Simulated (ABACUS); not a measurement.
## A series of single points on MoS2

System: MoS2 (R-3m, 3 atoms in the cell).
Method: Kohn-Sham DFT of a periodic cell, PBE, PseudoDojo NC SR 0.4.1 PBE standard, no spin polarisation (ABACUS 3.10.1).

The 7 runs differ only in the geometry, by an even scaling of the cell at fixed fractional positions. The structure derives from an entry of the Crystallography Open Database.

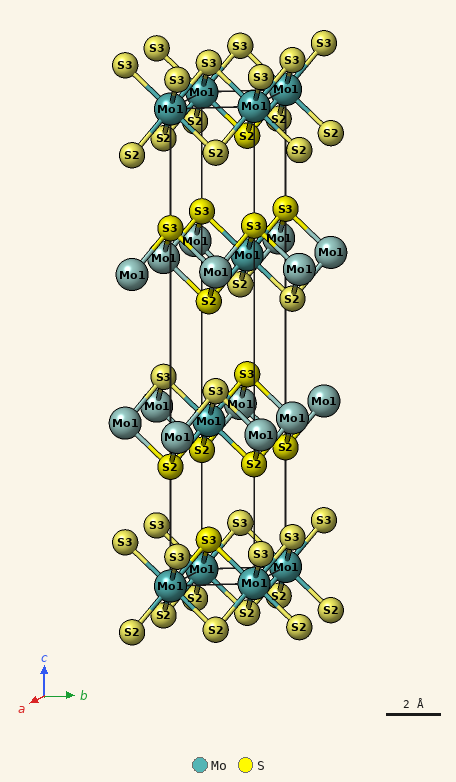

Figure 1. The structure of run 4 (ball-and-stick view of the cell 3 times as large as that of the calculation, set on its symmetry axes, seen slightly off an axis; neighbours outside the cell are drawn fainter; atoms are numbered from 1 in the order of the input).

### Input of run 4
```
INPUT_PARAMETERS
suffix              MoS2
calculation         scf
basis_type          pw
pseudo_dir          ./
symmetry            1
dft_functional      pbe
ecutwfc             81
pseudo_rcut         10
nspin               1
nbands              17
ks_solver           dav
smearing_method     fd
smearing_sigma      0.00367493
scf_thr             1e-08
scf_nmax            100
mixing_type         broyden
mixing_beta         0.7
cal_force           1
cal_stress          1
kpar                4
```

### File STRU of run 4
```
ATOMIC_SPECIES
Mo 95.9500 Mo.upf
S 32.0600 S.upf

LATTICE_CONSTANT
1.8897261246

LATTICE_VECTORS
1.5855000000 0.9153888518 6.1149966667
-1.5855000000 0.9153888518 6.1149966667
0.0000000000 -1.8307777036 6.1149966667

ATOMIC_POSITIONS
Direct

Mo
0.0
1
0.0000000000 0.0000000000 0.0000000000 1 1 1

S
0.0
2
0.2500000000 0.2500000000 0.2500000000 1 1 1
0.7500000000 0.7500000000 0.7500000000 1 1 1
```

### File KPT of run 4
```
K_POINTS
0
Gamma
10 10 10 0 0 0
```

Command:
```bash
OMP_NUM_THREADS=1 mpirun -np 4 abacus > log
```

Lattice vectors (Å) and fractional positions of run 4:
```
   1.585500    0.915389    6.114997
  -1.585500    0.915389    6.114997
   0.000000   -1.830778    6.114997
Mo  0.000000  0.000000  0.000000
S   0.250000  0.250000  0.250000
S   0.750000  0.750000  0.750000
```

Run 3 differs from it as follows:
```diff
-1.5855000000 0.9153888518 6.1149966667
--1.5855000000 0.9153888518 6.1149966667
-0.0000000000 -1.8307777036 6.1149966667
+1.5748587398 0.9092451173 6.0739551840
+-1.5748587398 0.9092451173 6.0739551840
+0.0000000000 -1.8184902347 6.0739551840
```

### Results, with one run withheld

| run | volume per atom (Å³) | free energy per atom, from the lowest run given (meV) | pressure (GPa) |
| --- | --- | --- | --- |
| 1 | 16.685 | 113.25 | 19.67 |
| 2 | 17.040 | 74.49 | 15.38 |
| 3 | 17.395 | ? | ? |
| 4 | 17.750 | 23.24 | 8.00 |
| 5 | 18.105 | 9.07 | 4.84 |
| 6 | 18.460 | 1.53 | 1.99 |
| 7 | 18.815 | 0.00 | −0.58 |

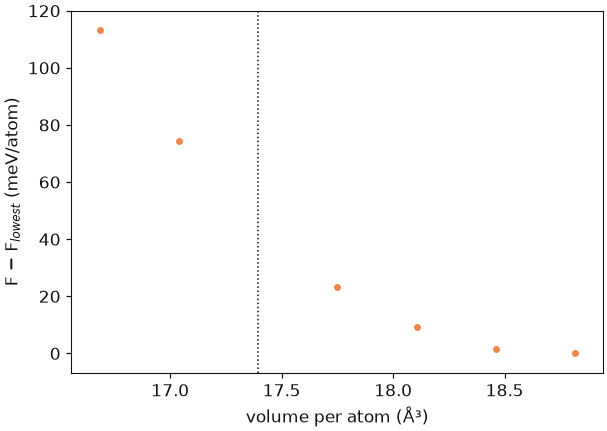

Figure 2. Free energy per atom of the runs given; the dotted line marks run 3.

Estimate the energy of run 3 from the others.

A cubic polynomial in V^(−2/3) (the Birch–Murnaghan form), fitted to the 6 runs given, misses them by at most 0.01 meV per atom. With x = V^(−2/3) − 0.14678 Å⁻², it reads F = 21.637 + 8731.9 x + 8.8034e+05 x² + 1.0746e+06 x³ (meV per atom). At run 3 it gives 44.78 meV per atom, and the run itself gives 44.78. The slope of the fit gives a pressure −dF/dV of 11.50 GPa there, and the run prints 11.50 GPa. The fit has its minimum at 18.733 Å³ per atom, where V d²F/dV² gives 132 GPa. Cell shape and fractional positions are held, so this is the stiffness under even scaling; the relaxed bulk modulus wasn't computed and can be far lower in a crystal of layers, chains or molecules like this one.

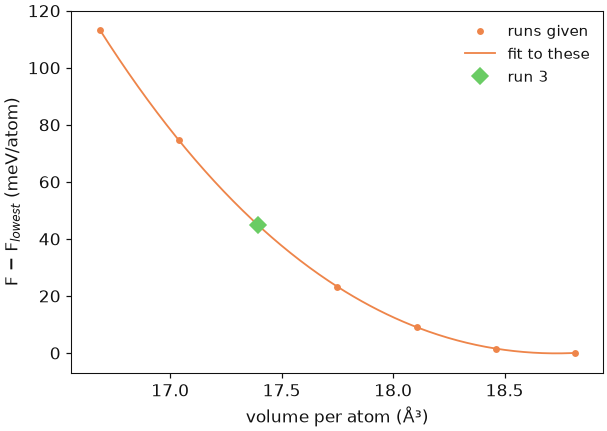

Figure 3. The fit and the withheld run.

### Some lines of the output (run 3)
```
[...]
 E_Fermi        0.8840882054         12.0286371274
 E_Fermi        0.7724005081         10.5090480480
 E_Fermi        0.8712876494         11.8544766283
 E_Fermi        0.8603055131         11.7050569993
 E_Fermi        0.8575373339         11.6673939887
 E_Fermi        0.8584263506         11.6794896817
 E_Fermi        0.8587165309         11.6834377873
 E_Fermi        0.8587007790         11.6832234708
 E_KS(sigma->0) -184.8287974874      -2514.7248003168
 E_Fermi        0.8586980687         11.6831865959
 final etot is -2514.7277253 eV
 EFERMI = 11.683186596 eV
 TOTAL-PRESSURE: 114.963023 KBAR
 !FINAL_ETOT_IS -2514.7277253255115284 eV
```

Cost: 7 timed runs behind this (PBE equation of state; inputs of 3 atoms) took 2 to 2.2 min of wall time each (median 2.1 min), on 4 MPI ranks of Intel Xeon Platinum 8488C (Sapphire Rapids). The hosts were shared with other jobs.
